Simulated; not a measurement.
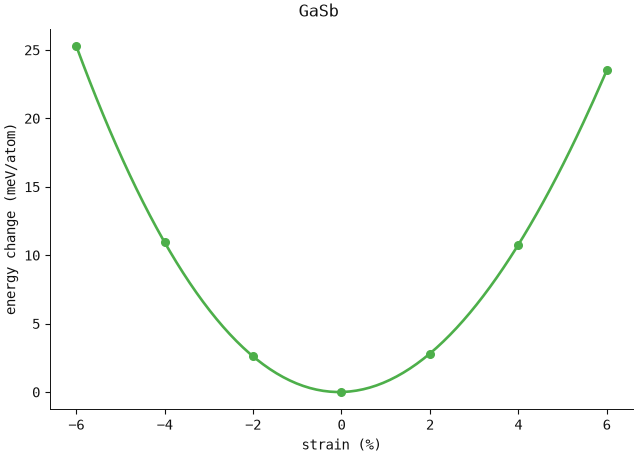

Plotted: energy change against strain for GaSb, space group F-43m (No. 216).

Starting cell:
```
CELL_PARAMETERS angstrom
3.10774 3.10774 0.00000
-3.10774 3.10774 0.00000
0.00000 0.00000 6.21549
ATOMIC_POSITIONS crystal
Ga 0.00000 0.00000 0.00000
Ga 0.50000 0.50000 0.50000
Sb 0.50000 0.00000 0.25000
Sb 0.00000 0.50000 0.75000
```

Calculation: energy, stress and cell of a relaxed crystal along a series of strains, atoms and what the cell freedom names relaxed within the symmetry; stress is positive in compression; plane waves with PAW datasets, Γ-centred k mesh; energies extrapolated to zero smearing. Level: PBE, no spin polarisation.

```tsv
setting	value
wave cutoff	420 eV
k mesh	12×12×8
occupations	Gaussian
smearing width	0.1 eV
strain kind	stretch along c with a and b held
cell freedom	cell held, only c stretched
```

From this curve and the settings, what does the calculation give for the c/a, stress xx and stress zz at the same points?

The c/a rises from 1.3294 at strain −6 % to 1.4991 at 6 %. The stress xx falls from 2.35 GPa at strain −6 % to −1.44 GPa at 6 %, and changes sign near 0 %. The stress zz falls from 4.66 GPa at strain −6 % to −4.00 GPa at 6 %, and changes sign near 0 %.

| strain (%) | c/a | stress xx (GPa) | stress zz (GPa) |
| --- | --- | --- | --- |
| −6 | 1.3294 | 2.35 | 4.66 |
| −4 | 1.3576 | 1.43 | 3.01 |
| −2 | 1.3859 | 0.64 | 1.45 |
| 0 | 1.4142 | −0.03 | −0.04 |
| 2 | 1.4425 | −0.60 | −1.45 |
| 4 | 1.4708 | −1.06 | −2.77 |
| 6 | 1.4991 | −1.44 | −4.00 |

Note: a crossing between the sampled k points may be missed; the gap is small or closes, and spin-orbit coupling could change it.

Run times: 7 timed runs behind this (PBE single point; inputs of 4 atoms) needed 52 to 78 s of wall time each (median 60 s), on one thread of AMD EPYC 7R43 (Zen 3). Launch command: `dft run input.yaml --threads 1 --pin off --max-ram 2560MiB --backend cpu --events-out ev --progress --plain --runs-dir out`. The hosts were shared with other jobs. The program was a development build.
